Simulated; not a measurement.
## Single-point calculation, with input and output: C (part 2 of 2)

C (slab, 30 atoms in the cell); DFT PBEsol, scalar-relativistic, plane waves, PAW, no spin polarisation; cutoff 420 eV, 11×5×1 k-mesh, Gaussian smearing of 0.05 eV. The structure derives from an entry of the Crystallography Open Database. It belongs to a series of runs on one base structure; here: vacuum: 10.

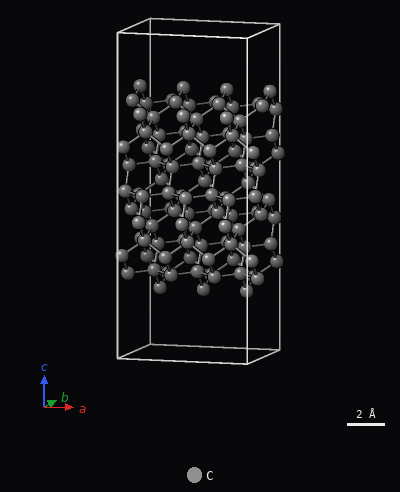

*The input geometry (ball-and-stick view of the 3 × 1 repeat of the cell, with the vacuum cut short, seen slightly off an axis).*

### The program's output, continued
```
SCF iter   1: F=—  HF=-7384.125609 eV  |F-HF|=—  |Δ(HF+E_count)|=         —  Δρ=1.58e-2  dr2=2.89e0  ethr=1.77e-3  p=0.000 e·Å  D=4.91e-11 V/Å  ΔV_dip=-0.00 eV  dr2_dipole=8.34e-6  V_vac-E_F(+/−)=6.56/6.56 eV  ⟨swp⟩=9.4  Hψ=9831  notcnv=0  defer=300
efield: sawtooth ramp at fractional position 0.9800 (placed from the atoms, in the widest stretch of the axis that holds none; the zero of the levels goes with the place), width 0.0400; the density the first Hamiltonian is built on has a dipole p = 0.000 e·Å; the dipole correction subtracts the counter field D = 4.91e-11 V/Å, which shifts the + side's vacuum level by -0.00 eV against the − side's; the planar-averaged density in the ramp window peaks in size at 8.4e-5 e/Å³
preconditioner: auto → LDOS  [insulator: Δε(μ)=0.057 eV  Ē_g=15.549 eV  σ=0.050 eV  W_gap=0.52  n_scr=54 (ndim 8)  ℏωp=22.9 eV  f_vac=0.380  D(μ)=6.80/eV (n_scr^D=34)  ε∞_Penn≈3.2  β→1.0]
SCF iter   2: F=—  HF=-7383.898201 eV  |F-HF|=—  |Δ(HF+E_count)|=   2.27e-1  Δρ=8.85e-3  dr2=7.12e-1  ethr=1.77e-3  p=0.001 e·Å  D=3.73e-4 V/Å  ΔV_dip=-0.01 eV  dr2_dipole=3.38e-3  V_vac-E_F(+/−)=6.67/6.68 eV  ⟨swp⟩=2.1  Hψ=2045  notcnv=0  defer=435
SCF iter   3: F=—  HF=-7383.832403 eV  |F-HF|=—  |Δ(HF+E_count)|=   6.58e-2  Δρ=5.09e-3  dr2=2.35e-1  ethr=5.93e-4  p=0.000 e·Å  D=1.31e-4 V/Å  ΔV_dip=-0.00 eV  dr2_dipole=6.84e-5  V_vac-E_F(+/−)=6.67/6.67 eV  ⟨swp⟩=2.5  Hψ=1930  notcnv=0  defer=438
SCF iter   4: F=—  HF=-7383.815605 eV  |F-HF|=—  |Δ(HF+E_count)|=   1.68e-2  Δρ=3.58e-3  dr2=9.99e-2  ethr=1.96e-4  p=0.000 e·Å  D=1.92e-6 V/Å  ΔV_dip=-0.00 eV  dr2_dipole=4.86e-7  V_vac-E_F(+/−)=6.71/6.71 eV  ⟨swp⟩=2.2  Hψ=2068  notcnv=0  defer=438
SCF iter   5: F=—  HF=-7383.803601 eV  |F-HF|=—  |Δ(HF+E_count)|=   1.20e-2  Δρ=1.19e-3  dr2=8.75e-3  ethr=8.32e-5  p=0.000 e·Å  D=2.67e-5 V/Å  ΔV_dip=-0.00 eV  dr2_dipole=2.60e-5  V_vac-E_F(+/−)=6.71/6.72 eV  ⟨swp⟩=2.4  Hψ=2652  notcnv=0  defer=437
SCF iter   6: F=—  HF=-7383.802678 eV  |F-HF|=—  |Δ(HF+E_count)|=   9.23e-4  Δρ=4.36e-4  dr2=1.01e-3  ethr=7.29e-6  p=-0.000 e·Å  D=-2.30e-5 V/Å  ΔV_dip=0.00 eV  dr2_dipole=1.12e-5  V_vac-E_F(+/−)=6.73/6.73 eV  ⟨swp⟩=2.2  Hψ=2222  notcnv=0  defer=437
SCF iter   7: F=—  HF=-7383.802569 eV  |F-HF|=—  |Δ(HF+E_count)|=   1.09e-4  Δρ=1.85e-4  dr2=1.71e-4  ethr=8.41e-7  p=-0.000 e·Å  D=-5.04e-6 V/Å  ΔV_dip=0.00 eV  dr2_dipole=1.02e-6  V_vac-E_F(+/−)=6.74/6.74 eV  ⟨swp⟩=2.3  Hψ=2447  notcnv=0  defer=437
SCF iter   8: F=—  HF=-7383.802557 eV  |F-HF|=—  |Δ(HF+E_count)|=   1.28e-5  Δρ=7.52e-5  dr2=2.97e-5  ethr=1.42e-7  p=-0.000 e·Å  D=-6.24e-6 V/Å  ΔV_dip=0.00 eV  dr2_dipole=1.82e-6  V_vac-E_F(+/−)=6.75/6.75 eV  ⟨swp⟩=2.2  Hψ=2269  notcnv=0  defer=437
SCF iter   9: F=—  HF=-7383.802618 eV  |F-HF|=—  |Δ(HF+E_count)|=   6.13e-5  Δρ=2.59e-5  dr2=3.58e-6  ethr=2.47e-8  p=-0.000 e·Å  D=-6.35e-6 V/Å  ΔV_dip=0.00 eV  dr2_dipole=4.07e-7  V_vac-E_F(+/−)=6.75/6.75 eV  ⟨swp⟩=2.4  Hψ=2593  notcnv=0  defer=437
SCF iter  10: F=—  HF=-7383.802618 eV  |F-HF|=—  |Δ(HF+E_count)|=   5.77e-7  Δρ=1.19e-5  dr2=9.25e-7  ethr=2.99e-9  p=-0.000 e·Å  D=-5.97e-6 V/Å  ΔV_dip=0.00 eV  dr2_dipole=3.69e-7  V_vac-E_F(+/−)=6.75/6.75 eV  ⟨swp⟩=2.3  Hψ=2213  notcnv=0  defer=437
SCF iter  11: F=—  HF=-7383.802619 eV  |F-HF|=—  |Δ(HF+E_count)|=   2.41e-7  Δρ=5.87e-6  dr2=3.01e-7  ethr=7.71e-10  p=-0.000 e·Å  D=-5.18e-6 V/Å  ΔV_dip=0.00 eV  dr2_dipole=1.63e-7  V_vac-E_F(+/−)=6.75/6.75 eV  ⟨swp⟩=2.4  Hψ=2032  notcnv=0  defer=437
SCF iter  12: F=-7383.802619 eV  HF=-7383.802619 eV  |F-HF|=1.06e-7  |Δ(HF+E_count)|=   3.46e-8  Δρ=3.07e-6  dr2=8.05e-8  ethr=8.33e-11  p=-0.000 e·Å  D=-3.86e-6 V/Å  ΔV_dip=0.00 eV  dr2_dipole=4.45e-8  V_vac-E_F(+/−)=6.75/6.75 eV  ⟨swp⟩=28.3  Hψ=18616  notcnv=0
SCF 1 converged in 12 iterations: F = -7383.802619 eV  dr2 = 8.05e-8
  greatest PAW one-centre occupation: 0.657 electrons in one spin orbital (limit 2), on the C atom at site 2 (counted from 0), in its partial waves of l = 0
WARN: The output density's exchange-correlation potential varies sharply where the density is thin. Do not read a vacuum level from v_tot or v_xc, or from such a field of the output density. On a cell that repeats whose density bears no net charge and no dipole along the vacuum's axis use v_es (v_loc + v_h of the components); under efield.dipole_correction with no amplitude use v_es + v_field, which holds any external_charges[].barrier, or the levels of the report's work_function block, which leave it out; under a non-zero efield.amplitude the vacuum is tilted and has no level; on a cell that repeats and bears such a dipole with no correction it is tilted too, and efield.dipole_correction with no amplitude gives each side of its ramp a level where efield: is served; in a cell that repeats whose density bears a net charge (total_charge, or a fill off its count) it is curved and has none; of a slab under crystal.periodic whose density bears no net charge use v_es, which has a level on each side, short of where the two are joined; of another it falls or rises all the way out and has none; of a slab beside external_charges read slab_vacuum_level instead, which it has where they leave it neutral. The grid or the basis barely resolves most such structure, and the values can differ between equally converged runs; as a rule a tighter scf.convergence.dr2_threshold does not remove it. Where the density itself ripples (under the LDA too) a higher basis.ecutwfc lessens it. The files hold the spikes' plane waves up to the density's cutoff. Files: v_tot_of_output_density and the like, and their columns of v_z.tsv (output.write_potential); v_xc_of_output_density and the like, and their columns of v_comp_z.tsv (output.write_potential_components). Measured: with its Gaussian average of σ = 0.25 Å subtracted twice, the exchange-correlation potential is over 0.1 eV at 787 of the grid points where the equally averaged density (valence and model cores) is under 1e-3 e/Å³, and 0.637 eV at the most among them, at an averaged density of 6.6e-7 e/Å³. The input density's (outcome.potential() and, of a run that writes arrays, v_tot and v_xc) is over 0.1 eV, so measured, at 35 points of its own thin density, 0.306 eV at the most. See output.write_potential in the manual, Limitations
SCF converged after 12 iterations
Free energy (F): -7383.802619 eV
Harris-Foulkes:  -7383.802619 eV  (|F-HF|=1.06e-7)
Internal energy: -7383.787580 eV  (E = F + TS)
E sigma→0 (E₀):  -7383.795099 eV
Entropy (-TS):   -0.015039 eV (-0.501 meV/atom)
Fermi energy:    4.136216 eV
Dipole field:    D = 0.000222 V/Å  (p = 0.000388 e·Å, saw-weighted, corrected)
Work function:   Φ+ = 6.7510 eV   Φ− = 6.7556 eV
Levels:          The Fermi level and band energies are counted from a zero that moves with the ramp; work functions are not
--- Per-component energies (eV) ---
  E_band       = -564.209962
  E_kinetic    = 2716.150864
  E_local      = -67716.996862  (includes V_loc(G=0)·N_el)
  E_nonlocal   = 802.881976
  E_hartree    = 32808.813120
  E_xc         = -1435.305027
  E_vxc        = -1785.850309  (∫ρ·V_xc dr)
  E_paw        = -2855.777685  (= ΣΔE_a)
  E_vpaw       = -198.013256  (= ΣTr[D̂ρ^β])
  E_aug_tail   = 0.000250  (compensation charges beyond the density's cutoff)
  E_efield     = 0.000000  (sawtooth field / dipole correction)
  E_vefield    = 0.000000  (∫n·V_field dr)
  E_ewald      = 28295.812768
  E_core_change = 0.633015  (= ΣΔE_core)
  E_smearing   = -0.015039  (= −TS)
  E_closure    = -0.000000  (closes the sum)
  Σ components = -7383.802619   (vs F -7383.802619, Δ=0.00e0)
--- Forces (eV/Å), atoms counted from 1 ---
  atom   1  C      0.00000000     4.15301530     2.54261695
  atom   2  C     -0.00000000    -4.93345879     0.76837618
  atom   3  C      0.00000000     1.13438302     3.13173896
  atom   4  C     -0.00000000    -2.03993346    -3.71550869
  atom   5  C      0.00000000     1.62817544    -2.48569183
  atom   6  C      0.00000000     0.42453690    -0.73443700
  atom   7  C      0.00000000     0.30498768     0.79015217
  atom   8  C     -0.00000000    -0.76465549    -0.11404357
  atom   9  C      0.00000000     0.05270079    -0.11742357
  atom  10  C     -0.00000000    -0.02597572     0.01059622
  atom  11  C      0.00000000     0.16547458     0.04155879
  atom  12  C      0.00000000    -0.05940000    -0.10908253
  atom  13  C      0.00000000    -0.01276972    -0.07076267
  atom  14  C     -0.00000000    -0.04399268     0.07584531
  atom  15  C      0.00000000     0.03829479     0.08262309
  atom  16  C      0.00000000    -0.03827735    -0.08261768
  atom  17  C      0.00000000     0.04394536    -0.07591390
  atom  18  C     -0.00000000     0.01282475     0.07078690
  atom  19  C      0.00000000     0.05938557     0.10908848
  atom  20  C     -0.00000000    -0.16548926    -0.04151505
  atom  21  C      0.00000000     0.02601251    -0.01056966
  atom  22  C     -0.00000000    -0.05275681     0.11740692
  atom  23  C      0.00000000     0.76461458     0.11405811
  atom  24  C     -0.00000000    -0.30492754    -0.79008178
  atom  25  C     -0.00000000    -0.42434975     0.73439792
  atom  26  C     -0.00000000    -1.62816266     2.48561656
  atom  27  C      0.00000000     2.03966448     3.71550083
  atom  28  C     -0.00000000    -1.13438884    -3.13192517
  atom  29  C      0.00000000     4.93342651    -0.76837859
  atom  30  C     -0.00000000    -4.15298443    -2.54260765
  max |Σ_I F_I| component: 1.96e-4 eV/Å
--- Stress (GPa, compression-positive) ---
       -3.662964      -0.000000      -0.000000
       -0.000000      -5.842962      -1.861692
       -0.000000      -1.861692      -4.840415
  P = ⅓ Tr σ = -4.7821 GPa (-47.821 kbar)
--- Band table (eV; the first three rows and the last of 18) ---
  k-point 0: bands = ["-17.7173", "-16.9098", "-15.7660", "-14.5308", "-14.5091", "-14.3218", "-13.7783", "-13.7051", "-12.9477", "-12.5800", "-12.5062", "-11.9916", "-10.8138", "-9.9921", "-9.3664", "-8.9164", "-7.8828", "-7.1683", "-7.0283", "-5.7913", "-5.6701", "-5.1189", "-4.8758", "-4.7963", "-4.3120", "-3.8577", "-3.7364", "-3.4031", "-2.7144", "-2.5618", "-2.3513", "-1.9399", "-1.6346", "-1.3027", "-1.1256", "-0.8053", "-0.6705", "-0.5906", "-0.4270", "0.2397", "0.2510", "0.3541", "0.4734", "0.5071", "0.5741", "0.6442", "0.6662", "0.8105", "1.2094", "1.4531", "1.4729", "1.7486", "2.2369", "2.3409", "2.9212", "3.1088", "3.2517", "3.6980", "3.9647", "4.2800", "5.3989", "5.6226", "8.3316", "8.4068", "8.5280", "9.0106", "9.2225", "9.5926", "9.7027", "9.7407", "10.0038", "10.1733", "10.2680", "10.4670", "10.7199", "10.7575", "11.2007", "11.2349", "11.2848", "11.4590", "11.5427", "12.0696", "12.1377", "12.4505", "12.5899", "12.5993", "12.7186", "12.7298", "13.0090", "13.1846"]
  k-point 1: bands = ["-17.5875", "-16.7825", "-15.7078", "-15.5859", "-14.8768", "-14.1665", "-13.7756", "-13.1716", "-12.6080", "-12.4517", "-12.3091", "-11.7805", "-10.6872", "-9.9167", "-9.1706", "-8.7102", "-8.0328", "-7.7148", "-6.9146", "-6.5244", "-6.0849", "-5.5880", "-5.3880", "-4.9666", "-4.2933", "-3.9969", "-3.2685", "-2.5814", "-2.5369", "-2.4548", "-2.2372", "-1.8306", "-1.5304", "-1.2585", "-1.1336", "-0.8263", "-0.6499", "-0.5474", "-0.4376", "-0.0802", "0.0524", "0.2914", "0.5334", "0.5567", "0.5672", "0.8750", "1.0229", "1.1376", "1.3405", "1.6581", "1.6692", "1.7679", "2.1005", "2.2813", "2.8502", "3.0966", "3.2430", "3.5148", "4.0580", "4.1689", "5.2752", "5.3986", "8.4014", "8.4362", "8.5980", "9.0523", "9.1408", "9.5236", "9.7337", "9.8652", "10.1016", "10.2647", "10.4035", "10.6404", "10.7801", "10.8859", "10.9863", "11.2757", "11.3216", "11.4137", "11.6301", "12.0683", "12.2376", "12.3228", "12.3681", "12.4492", "12.4766", "12.6964", "12.7698", "12.7743"]
  k-point 2: bands = ["-17.2000", "-16.5510", "-16.4089", "-15.7387", "-15.2829", "-14.5881", "-13.8574", "-13.1517", "-12.2171", "-11.7506", "-11.5215", "-11.1489", "-10.5950", "-10.1077", "-9.0202", "-8.6343", "-8.1300", "-7.9032", "-7.5380", "-7.4319", "-6.6084", "-6.1436", "-5.5406", "-5.1383", "-4.3744", "-3.9826", "-3.2134", "-3.0755", "-2.1238", "-2.0715", "-1.8999", "-1.3655", "-1.3489", "-1.2287", "-1.1304", "-0.7030", "-0.6847", "-0.3359", "-0.1829", "-0.1026", "0.1029", "0.1490", "0.3492", "0.7050", "0.8400", "0.9394", "1.2157", "1.5699", "1.6407", "1.7630", "1.7953", "1.9821", "2.1768", "2.2549", "2.6239", "2.9999", "3.0069", "3.0463", "4.2236", "4.2905", "4.9408", "5.0343", "8.4893", "8.4915", "8.7532", "8.8963", "9.2926", "9.4245", "9.9626", "10.1740", "10.4390", "10.4750", "10.6647", "10.7540", "10.8739", "10.9273", "11.1018", "11.1844", "11.3848", "11.4370", "11.4431", "11.5076", "11.5791", "11.8158", "11.8457", "11.9777", "12.0142", "12.3177", "12.3539", "12.5859"]
  k-point 17: bands = ["-13.4845", "-12.9198", "-12.7842", "-12.3651", "-11.9523", "-11.8596", "-11.2775", "-10.9840", "-10.5054", "-10.2670", "-10.0899", "-9.9928", "-9.5557", "-9.2047", "-8.9156", "-8.3899", "-8.0973", "-7.9069", "-7.6601", "-7.6368", "-7.2633", "-6.9402", "-6.4721", "-6.4064", "-6.1937", "-5.9830", "-5.5715", "-5.2154", "-4.9819", "-4.7585", "-4.6648", "-4.3958", "-4.1846", "-3.8795", "-3.7115", "-3.4639", "-3.2466", "-3.0216", "-2.8721", "-2.6029", "-2.5927", "-2.3401", "-1.9772", "-1.7980", "-1.5841", "-1.3993", "-1.3288", "-1.1013", "-0.8784", "-0.6856", "-0.5679", "-0.3774", "-0.2372", "0.0283", "0.1919", "0.4398", "3.2915", "3.2999", "3.5264", "3.5445", "4.1012", "4.1132", "5.1307", "5.1332", "9.0521", "9.2108", "10.0311", "10.3640", "10.7296", "10.9402", "11.1809", "11.2464", "11.3542", "11.5576", "11.6753", "11.9486", "12.0412", "12.2742", "12.3688", "12.5288", "12.6792", "12.8522", "13.0416", "13.2393", "13.3846", "13.5056", "13.6110", "13.7709", "13.8346", "14.1637"]
```

### Summary

```csv
quantity,value
outcome,converged
electrons treated,120
free energy,−7383.8026 eV
"work function, top face",6.75 eV
"work function, bottom face",6.76 eV
Fermi energy,4.136 eV
gap on the k-point mesh,none (metallic)
work function (upper face),6.75 eV
largest force (length of the vector),4.993 eV/Å
hardware,"4 threads of AMD EPYC (Zen 3), 32 GiB of memory available, shared host"
wall time,28 s (CPU time 1.8 min)
peak memory,1.1 GiB
```

### Notes

The program warns: the exchange-correlation potential is rough where the density is thin.
